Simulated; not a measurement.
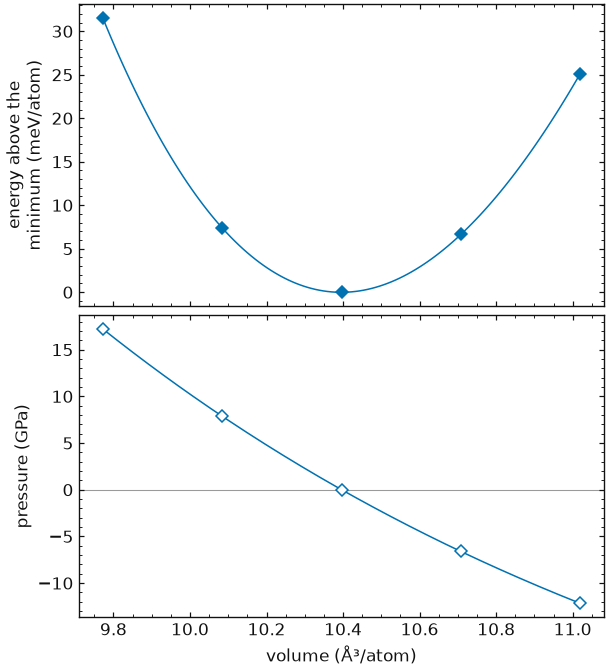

**Figure.** Energy above the minimum and pressure against volume for SiNi₃, space group Pm-3m (No. 221).

A third-order Birch–Murnaghan fit gives V0 = 10.40 Å³/atom, B0 = 240 GPa and B′ = 4.8. The energy above the minimum is 31.5 meV/atom at volume 9.772 Å³/atom and 25.1 meV/atom at 11.020 Å³/atom; the lowest computed point is at volume 10.396 Å³/atom (0.0 meV/atom), and no other minimum shows among the points. The pressure falls from 17.22 GPa at volume 9.772 Å³/atom to −12.18 GPa at 11.020 Å³/atom, and changes sign near 10.40 Å³/atom. The solid is metallic at every point.

Calculation: third-order Birch-Murnaghan fit to density functional energies at scaled volumes of the given relaxed cell, shape and atoms relaxed at each volume (as far as symmetry leaves them free); energies count from the fitted minimum; plane waves with PAW datasets, Γ-centred k mesh. Level: r2SCAN, no spin polarisation.

wave cutoff 500 eV; k mesh 12×12×12; occupations Gaussian; smearing width 0.1 eV.

Structure:
```yaml
crystal:
  lattice:
    - [3.46451, 0.00000, 0.00000]
    - [0.00000, 3.46451, 0.00000]
    - [0.00000, 0.00000, 3.46451]
  atoms:
    - { symbol: Si, position: [0.00000, 0.00000, 0.00000] }
    - { symbol: Ni, position: [0.00000, 0.50000, 0.50000] }
    - { symbol: Ni, position: [0.50000, 0.00000, 0.50000] }
    - { symbol: Ni, position: [0.50000, 0.50000, 0.00000] }
```

Note: no spin polarisation, a magnetic state may lie lower.

Wall times with 4 atoms in the input, where recorded: r2SCAN single point (4 runs), 7.6 to 10 s each; r2SCAN cell relaxation, 31 s. They ran on one thread of Intel Xeon Platinum 8581C (Emerald Rapids). Launch command: `dft run input.yaml --threads 1 --pin off --max-ram 2560MiB --backend cpu --events-out ev --progress --plain --runs-dir out`. The times give a sense of scale, and aren't a controlled comparison. The hosts were shared, and the program was a development build.
